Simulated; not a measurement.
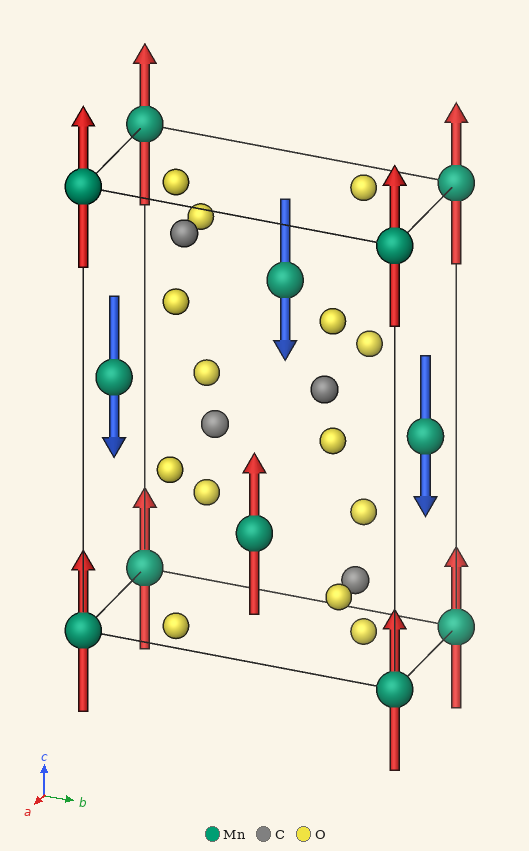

The figure gives a spheres-only picture of the atoms, viewed slightly off an axis. Thin lines show the cell (the run's own, in a reduced setting), with boundary atoms drawn in all their periodic places. Arrows are the site magnetic moments above 0.25 μB (those induced on non-metal atoms are left out); longer means larger, and red and blue are up and down (without spin-orbit coupling the axis itself is arbitrary).

This is one of several states within 2 meV/atom of each other for MnCO$_{3}$. The calculation used an electronic-structure code, DFT, PAW plane waves, PBE+U, with wavefunction cutoff 420 eV, k-points about 0.32 Å⁻¹ apart, Fermi-Dirac smearing of 0.1 eV, U = 7.61 eV and J = 0.58 eV on Mn d, collinear spins.

> Characterise the magnetic order.

Antiferromagnetic (within this cell). Site moments: 2 Mn +4.3 μB and 2 Mn −4.3 μB. The net spin moment of the whole cell is 0.0 μB.

Note that this is a measured structure from the Crystallography Open Database, scaled to 98.2 % of the listed volume, and that it hasn't been relaxed. A calculation with the program used it as input.

At this level of theory the cell isn't at rest (compressed, at 12 GPa), so its distances can differ from those at equilibrium, the more so the softer the solid, and its magnetic state may change on relaxation.

Cost: the run behind this (20 atoms in its input) took 57 s (wall time) on 4 threads (processor not recorded). The program was a development build.
